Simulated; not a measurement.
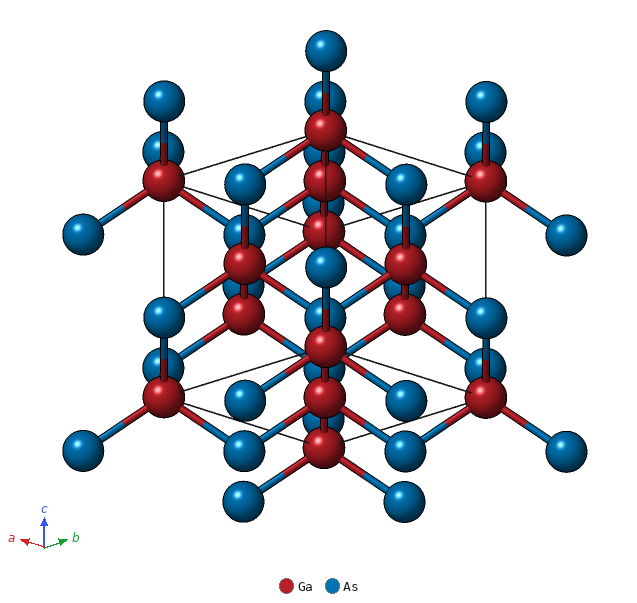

This ball-and-stick model is shown from a general direction. The conventional unit cell is drawn as a box. Periodic images bonded to atoms of the box are shown as well.

GaAs, space group F-43m (No. 216), a = 5.75 Å, b = 5.75 Å, c = 5.75 Å, α = 90.00°, β = 90.00°, γ = 90.00°.

Results below were computed with DFT PBE, scalar-relativistic, plane waves, PAW; the settings were E_cut = 420 eV, k-points about 0.19 Å⁻¹ apart, Gaussian smearing of 0.03 eV, no spin polarisation.

**Does it come out as a metal, or with a gap?**

A semiconductor at this level, with a gap of 0.16 eV on the k-mesh (the true edges may lie between mesh points, so the gap can be somewhat smaller).

The initial geometry was a structure as deposited in the Crystallography Open Database. Earlier steps of the study may have refined or changed the cell and positions. It went into a calculation with the program.

The PBE phonon run behind this needed 56 s (wall time) on 2 threads of Intel Xeon at 2.5 GHz (Skylake/Cascade Lake), with a peak memory of 0.5 GiB. The host was shared, and the program was a development build.
